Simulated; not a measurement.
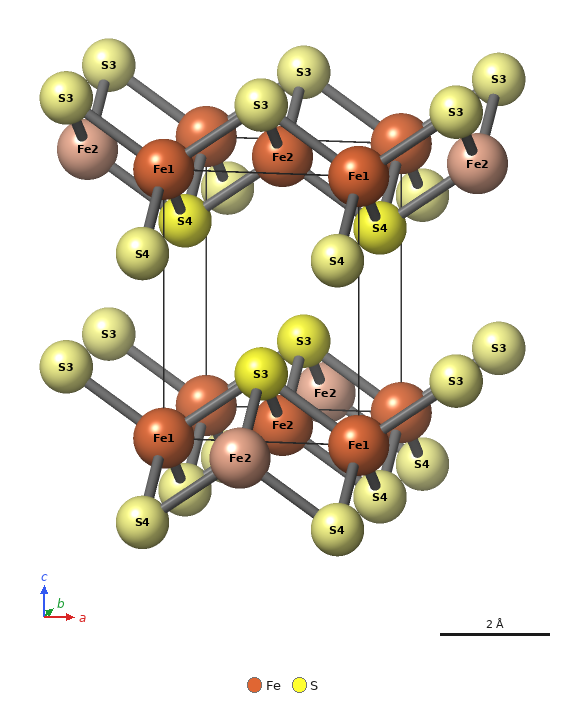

**Figure 1.** The structure (ball-and-stick view of the cell of the calculation, seen at an oblique angle; neighbours outside the cell are drawn fainter; atoms are numbered from 1 in the order of the input). Near neighbours in the crystal (not all of them lie inside the picture): Fe has 4 S at 2.24 Å; S has 4 Fe at 2.24 Å.

## FeS: one change and its effect

System: FeS (P4/nmm, 4 atoms in the cell).
Method of run A: DFT, PBE+U, PAW, plane waves, scalar-relativistic, Ueff = 5.3 eV on Fe d, spin-polarised.

The structure derives from an entry of the Crystallography Open Database. Text and figures count atoms from 1; the logs count them from 0 in places.

**The input, run A**
```yaml
crystal:
  lattice:
    - [3.6802, 0.0, 0.0]
    - [0.0, 3.6802, 0.0]
    - [0.0, 0.0, 5.0307]
  atoms:
    - { symbol: Fe, position: [0.0, 0.0, 0.0], spin: 4.0 }
    - { symbol: Fe, position: [0.5, 0.5, 0.0], spin: 4.0 }
    - { symbol: S, position: [0.5, 0.0, 0.2523] }
    - { symbol: S, position: [0.0, 0.5, 0.7477] }
magnetization:
  spin_polarized: true
hamiltonian:
  xc: pbe
  pseudopotentials: { kind: paw }
  hubbard: { sites: [{ species: Fe, l: d, u_eff: 5.3 }] }
basis:
  ecutwfc: 420
kpoints:
  mp_grid: { grid: [6, 6, 5] }
scf:
  occupations: { method: fermi_dirac, width: 0.1 }
  lower_state_search: "off"
output:
  forces: true
  stress: true
```

Hardware: 2 threads of an Arm (aarch64) CPU, shared host.

**Output, shortened to warnings, some set-up lines, iterations and results (run A)**
```
Basis set: ecut = 420 eV, 1329 PW (Γ), exchange–correlation on 50×50×72 points (8 copies of the dense FFT grid, shifted against one another)
Symmetry: 16 space group operations
k-points: 30 of 180
Initial density: superposition of atomic densities (chi_scale 0.1, normalization cell, long waves kept (reshape's long-wave potential 0.04 eV rms))
[...]
SCF iter   1: F=—  HF=-10760.097962 eV  |F-HF|=—  |Δ(HF+E_count)|=         —  Δρ=6.66e-2 (↑2.29e-2 ↓6.66e-2)  dr2=9.16e0  dr2_m=4.29e-1  M=7.067 μB ∫|m|=7.077 μB  β_m=0.30  …
SCF iter   2: F=—  HF=-10759.509296 eV  |F-HF|=—  |Δ(HF+E_count)|=   5.89e-1  Δρ=2.86e-2 (↑1.66e-2 ↓2.86e-2)  dr2=2.26e0  dr2_m=1.32e-1  M=7.747 μB ∫|m|=7.760 μB  β_m=0.30  …
SCF iter   3: F=—  HF=-10759.452055 eV  |F-HF|=—  |Δ(HF+E_count)|=   5.72e-2  Δρ=2.30e-2 (↑1.45e-2 ↓2.30e-2)  dr2=1.27e0  dr2_m=1.12e-1  M=7.792 μB ∫|m|=7.807 μB  β_m=0.30  …
SCF iter   4: F=—  HF=-10759.516365 eV  |F-HF|=—  |Δ(HF+E_count)|=   6.43e-2  Δρ=2.05e-2 (↑1.12e-2 ↓2.05e-2)  dr2=9.28e-1  dr2_m=8.22e-2  M=7.770 μB ∫|m|=7.788 μB  β_m=0.35  …
SCF iter   5: F=—  HF=-10759.790596 eV  |F-HF|=—  |Δ(HF+E_count)|=   2.74e-1  Δρ=1.42e-2 (↑6.54e-3 ↓1.42e-2)  dr2=2.11e-1  dr2_m=3.44e-2  M=7.710 μB ∫|m|=7.727 μB  β_m=0.80  …
SCF iter   6: F=—  HF=-10760.125502 eV  |F-HF|=—  |Δ(HF+E_count)|=   3.35e-1  Δρ=7.02e-3 (↑7.02e-3 ↓6.92e-3)  dr2=6.42e-2  dr2_m=2.45e-3  M=7.643 μB ∫|m|=7.650 μB  β_m=0.73  …
SCF iter   7: F=—  HF=-10760.120982 eV  |F-HF|=—  |Δ(HF+E_count)|=   4.52e-3  Δρ=3.16e-3 (↑1.87e-3 ↓3.16e-3)  dr2=1.50e-2  dr2_m=7.58e-4  M=7.720 μB ∫|m|=7.724 μB  β_m=0.76  …
SCF iter   8: F=—  HF=-10760.121138 eV  |F-HF|=—  |Δ(HF+E_count)|=   1.56e-4  Δρ=1.39e-3 (↑6.12e-4 ↓1.39e-3)  dr2=1.82e-3  dr2_m=2.53e-4  M=7.719 μB ∫|m|=7.724 μB  β_m=0.88  …
SCF iter   9: F=—  HF=-10760.122792 eV  |F-HF|=—  |Δ(HF+E_count)|=   1.65e-3  Δρ=9.04e-4 (↑3.37e-4 ↓9.04e-4)  dr2=5.40e-4  dr2_m=1.81e-4  M=7.745 μB ∫|m|=7.749 μB  β_m=0.84  …
SCF iter  10: F=—  HF=-10760.123020 eV  |F-HF|=—  |Δ(HF+E_count)|=   2.28e-4  Δρ=9.72e-5 (↑9.41e-5 ↓9.72e-5)  dr2=3.16e-5  dr2_m=1.08e-6  M=7.740 μB ∫|m|=7.744 μB  β_m=0.92  …
SCF iter  11: F=—  HF=-10760.123045 eV  |F-HF|=—  |Δ(HF+E_count)|=   2.46e-5  Δρ=5.34e-5 (↑3.37e-5 ↓5.34e-5)  dr2=6.33e-6  dr2_m=2.46e-7  M=7.741 μB ∫|m|=7.745 μB  β_m=0.96  …
SCF iter  12: F=—  HF=-10760.123051 eV  |F-HF|=—  |Δ(HF+E_count)|=   6.14e-6  Δρ=1.60e-5 (↑1.60e-5 ↓1.05e-5)  dr2=3.06e-7  dr2_m=4.83e-8  M=7.741 μB ∫|m|=7.745 μB  β_m=0.98  …
SCF iter  13: F=-10760.123051 eV  HF=-10760.123051 eV  |F-HF|=2.73e-8  |Δ(HF+E_count)|=   5.32e-7  Δρ=3.26e-6 (↑2.27e-6 ↓3.26e-6)  dr2=1.23e-8  dr2_m=1.71e-9  M=7.741 μB …
SCF 1 converged in 13 iterations: F = -10760.123051 eV  dr2 = 1.23e-8
SCF converged after 13 iterations
Magnetization: 7.7407 μB (25.8704 up, 18.1296 down)
Absolute magnetization: 7.7446 μB (∫|ρ↑−ρ↓|, with the PAW one-centre terms)
Spin contamination: 0.0717 ħ² per cell (⟨S²⟩ above its minimum at these occupations)
Per-site moments (μB) at R_I (Å): [(3.280549992917722, 0.9220968965692705), (3.2805499929177215, 0.9220968965692705), (0.14806676174697456, 0.9220968965692707), (0.1480667617469741, 0.9220968965692705)]
Free energy (F): -10760.123051 eV
Harris-Foulkes:  -10760.123051 eV  (|F-HF|=2.73e-8)
Internal energy: -10760.086676 eV  (E = F + TS)
E sigma→0 (E₀):  -10760.104864 eV
Entropy (-TS):   -0.036375 eV (-9.094 meV/atom)
Fermi energy:    9.980273 eV
--- Per-component energies (eV) ---
  E_band       = -732.342664
  E_kinetic    = 913.591001
  E_local      = -7480.277595  (includes V_loc(G=0)·N_el)
  E_nonlocal   = 513.739263
  E_hartree    = 3222.277095
  E_xc         = -430.119065
  E_vxc        = -478.526072  (∫ρ·V_xc dr)
  E_hubbard    = 3.091727  (on-site DFT+U / exact-exchange correction)
  E_vhub       = -27.859935  (the Hubbard potential's part of the band-sum identity)
  E_paw        = -3941.184940  (= ΣΔE_a)
  E_vpaw       = -617.566643  (= ΣTr[D̂ρ^β])
  E_aug_tail   = 0.001522  (compensation charges beyond the density's cutoff)
  E_ewald      = -3561.205684
  E_smearing   = -0.036375  (= −TS)
  E_closure    = 0.000000  (closes the sum)
  Σ components = -10760.123051   (vs F -10760.123051, Δ=0.00e0)
--- Forces (eV/Å), atoms counted from 1 ---
  atom   1  Fe     0.00000000     0.00000000     0.00000000
  atom   2  Fe     0.00000000     0.00000000    -0.00000000
  atom   3  S      0.00000000     0.00000000     3.59442061
  atom   4  S      0.00000000     0.00000000    -3.59442061
  max |Σ_I F_I| component: 4.44e-16 eV/Å
--- Stress (GPa, compression-positive) ---
       35.100899       0.000000       0.000000
        0.000000      35.100899       0.000000
        0.000000       0.000000      24.694185
  P = ⅓ Tr σ = 31.6320 GPa (316.320 kbar)
Occupation matrices written to [file]
```

For run B the input was changed thus:
```diff
+  algorithm: density_mixing
+  mixing: { algorithm: broyden, beta: 0.3 }
```

Predict how the results change.

Both reach the same energy, so the change doesn't alter the result. The SCF takes 19 iterations against 13.

**Output, shortened to warnings, some set-up lines, iterations and results (run B)**
```
Basis set: ecut = 420 eV, 1329 PW (Γ), exchange–correlation on 50×50×72 points (8 copies of the dense FFT grid, shifted against one another)
Symmetry: 16 space group operations
k-points: 30 of 180
Initial density: superposition of atomic densities (chi_scale 0.1, normalization cell, long waves kept (reshape's long-wave potential 0.04 eV rms))
[...]
SCF iter   1: F=—  HF=-10760.097962 eV  |F-HF|=—  |Δ(HF+E_count)|=         —  Δρ=6.66e-2 (↑2.29e-2 ↓6.66e-2)  dr2=9.16e0  dr2_m=4.29e-1  M=7.067 μB ∫|m|=7.077 μB  β_m=0.30  …
SCF iter   2: F=—  HF=-10759.509296 eV  |F-HF|=—  |Δ(HF+E_count)|=   5.89e-1  Δρ=2.86e-2 (↑1.66e-2 ↓2.86e-2)  dr2=2.26e0  dr2_m=1.32e-1  M=7.747 μB ∫|m|=7.760 μB  β_m=0.30  …
SCF iter   3: F=—  HF=-10759.456498 eV  |F-HF|=—  |Δ(HF+E_count)|=   5.28e-2  Δρ=2.31e-2 (↑1.45e-2 ↓2.31e-2)  dr2=1.28e0  dr2_m=1.13e-1  M=7.790 μB ∫|m|=7.806 μB  β_m=1.20  …
SCF iter   4: F=—  HF=-10759.555056 eV  |F-HF|=—  |Δ(HF+E_count)|=   9.86e-2  Δρ=1.31e-2 (↑1.15e-2 ↓1.31e-2)  dr2=9.93e-1  dr2_m=1.42e-3  M=7.781 μB ∫|m|=7.819 μB  β_m=1.20  …
SCF iter   5: F=—  HF=-10759.673691 eV  |F-HF|=—  |Δ(HF+E_count)|=   1.19e-1  Δρ=1.20e-2 (↑8.57e-3 ↓1.20e-2)  dr2=4.54e-1  dr2_m=8.43e-3  M=7.753 μB ∫|m|=7.787 μB  β_m=1.20  …
[... 10 lines ...]
SCF iter  16: F=—  HF=-10760.123051 eV  |F-HF|=—  |Δ(HF+E_count)|=   6.80e-6  Δρ=1.56e-5 (↑1.40e-5 ↓1.56e-5)  dr2=4.46e-7  dr2_m=7.48e-9  M=7.741 μB ∫|m|=7.745 μB  β_m=1.20  …
SCF iter  17: F=—  HF=-10760.123051 eV  |F-HF|=—  |Δ(HF+E_count)|=   8.87e-8  Δρ=1.43e-5 (↑1.22e-5 ↓1.43e-5)  dr2=4.26e-7  dr2_m=2.31e-9  M=7.741 μB ∫|m|=7.745 μB  β_m=1.20  …
SCF iter  18: F=—  HF=-10760.123051 eV  |F-HF|=—  |Δ(HF+E_count)|=   3.92e-8  Δρ=6.70e-6 (↑6.15e-6 ↓6.70e-6)  dr2=1.04e-7  dr2_m=1.31e-9  M=7.741 μB ∫|m|=7.745 μB  β_m=1.20  …
SCF iter  19: F=-10760.123051 eV  HF=-10760.123051 eV  |F-HF|=4.14e-8  |Δ(HF+E_count)|=   1.36e-7  Δρ=4.18e-6 (↑3.20e-6 ↓4.18e-6)  dr2=2.72e-8  dr2_m=4.59e-10  M=7.741 μB …
SCF 1 converged in 19 iterations: F = -10760.123051 eV  dr2 = 2.72e-8
this state was not tested for a lower state beside it, because the mixer in use, unlike msr1, does not test its closes by its own steps (another_mixer; see scf.mixing.algorithm and scf.lower_state_search)
SCF converged after 19 iterations
Magnetization: 7.7408 μB (25.8704 up, 18.1296 down)
Absolute magnetization: 7.7446 μB (∫|ρ↑−ρ↓|, with the PAW one-centre terms)
Spin contamination: 0.0717 ħ² per cell (⟨S²⟩ above its minimum at these occupations)
Per-site moments (μB) at R_I (Å): [(3.280566794462879, 0.9220968965692705), (3.280566794462878, 0.9220968965692705), (0.1480685687308223, 0.9220968965692707), (0.1480685687308223, 0.9220968965692705)]
Free energy (F): -10760.123051 eV
Harris-Foulkes:  -10760.123051 eV  (|F-HF|=4.14e-8)
Internal energy: -10760.086679 eV  (E = F + TS)
E sigma→0 (E₀):  -10760.104865 eV
Entropy (-TS):   -0.036372 eV (-9.093 meV/atom)
Fermi energy:    9.980299 eV
--- Per-component energies (eV) ---
  E_band       = -732.345358
  E_kinetic    = 913.591176
  E_local      = -7480.283249  (includes V_loc(G=0)·N_el)
  E_nonlocal   = 513.740024
  E_hartree    = 3222.282009
  E_xc         = -430.119101
  E_vxc        = -478.526110  (∫ρ·V_xc dr)
  E_hubbard    = 3.091665  (on-site DFT+U / exact-exchange correction)
  E_vhub       = -27.859766  (the Hubbard potential's part of the band-sum identity)
  E_paw        = -3941.185041  (= ΣΔE_a)
  E_vpaw       = -617.562899  (= ΣTr[D̂ρ^β])
  E_aug_tail   = 0.001522  (compensation charges beyond the density's cutoff)
  E_ewald      = -3561.205684
  E_smearing   = -0.036372  (= −TS)
  E_closure    = -0.000000  (closes the sum)
  Σ components = -10760.123051   (vs F -10760.123051, Δ=0.00e0)
--- Forces (eV/Å), atoms counted from 1 ---
  atom   1  Fe     0.00000000     0.00000000     0.00000000
  atom   2  Fe     0.00000000     0.00000000    -0.00000000
  atom   3  S      0.00000000     0.00000000     3.59446787
  atom   4  S      0.00000000     0.00000000    -3.59446787
  max |Σ_I F_I| component: 8.67e-19 eV/Å
--- Stress (GPa, compression-positive) ---
       35.100778       0.000000       0.000000
        0.000000      35.100778       0.000000
        0.000000       0.000000      24.693516
  P = ⅓ Tr σ = 31.6317 GPa (316.317 kbar)
Occupation matrices written to [file]
```

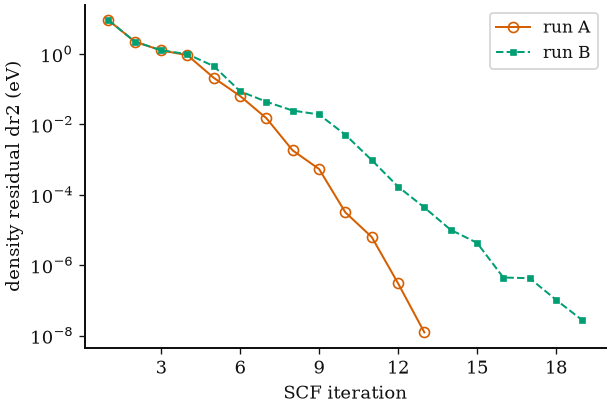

**Figure 2.** Convergence of the two runs: density residual dr2 against the SCF iteration. Run A takes 13 iterations in all, and run B takes 19.

**The two runs side by side**

| quantity | run A | run B |
| --- | --- | --- |
| outcome | converged | converged |
| free energy per atom (eV) | −2690.0308 | −2690.0308 |
| energy per atom, smearing taken to zero (eV) | −2690.0262 | −2690.0262 |
| net moment of the cell (μB) | 7.74 | 7.74 |
| absolute moment of the cell (μB) | 7.74 | 7.74 |
| pressure (GPa) | 31.63 | 31.63 |
| largest force (eV/Å) | 3.594 | 3.594 |
| SCF iterations | 13 | 19 |
| irreducible k-points | 30 | 30 |
| plane waves at Γ | 1329 | 1329 |
| wall time (shared host) | 6.9 s | 8.1 s |

For both runs: The cell is under a pressure of 32 GPa at this level, so it is not at its volume of zero pressure. For run B: Warnings: no lower state was ruled out.
